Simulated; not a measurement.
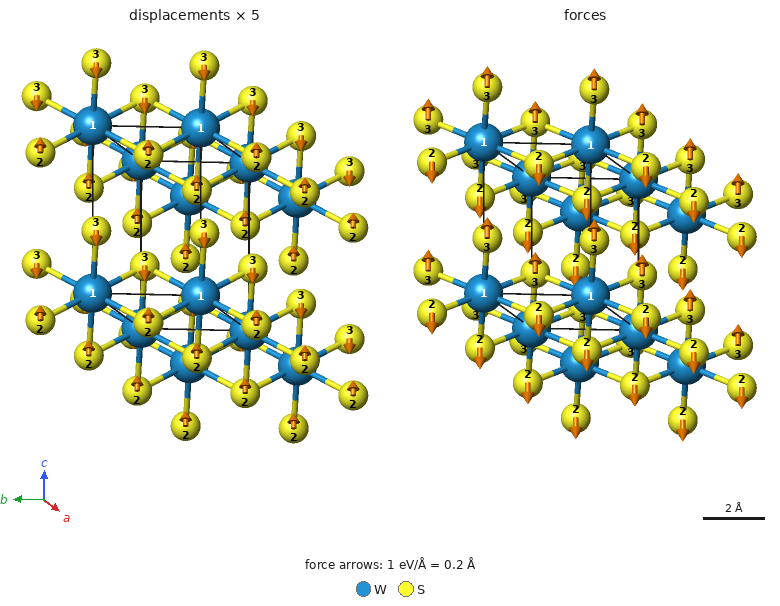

Left: a symmetric starting cell of WS2 (made from another compound by putting W in place of Hf), with orange arrows for the displacements applied to it (without the part that the change of the cell carries along). Right: the displaced structure with the computed forces. Besides, the cell is strained by −10.0 % along c and −1.0 % across it (volume −11.7 %). Style: ball-and-stick. Shown: the cell of the calculation, repeated 2 × 1 × 1 with one cell outlined, from a free direction.

Level of theory: DFT PBE, scalar-relativistic, plane waves, PAW. Set-up: plane-wave cutoff 420 eV; k-point mesh 15 × 15 × 8; occupations gaussian; smearing width 0.1 eV; no spin polarisation.

> Where do the forces point?

The S atoms are displaced by 0.11 Å relative to the cell: S3 0.11 Å along −c. No relaxation follows. The starting cell wasn't computed here and needn't be at equilibrium, so the pressure needn't be due to the change alone. Near-neighbour distances before and after: S–W 2.490 → 2.342 Å. The space group stays P-3m1 (No. 164). The pressure is 15.4 GPa (not all of it need come from the change, since the unchanged cell can be under pressure at this level too). The principal stresses (compression positive) are 25.3 GPa along c and 10.5 GPa across it. The largest forces, 3.8 eV/Å, act on S2 and S3; on S3 it points along +c. The forces point straight back along the displacements (cosine −1.00).

Time and hardware: the PBE single point behind this (3 atoms in its input) took 19 s on one thread (processor not recorded). Command: `dft run input.yaml --threads 1 --pin off --max-ram 1331MiB --backend cpu --events-out ev --progress --plain --runs-dir out`. The program was a development build.
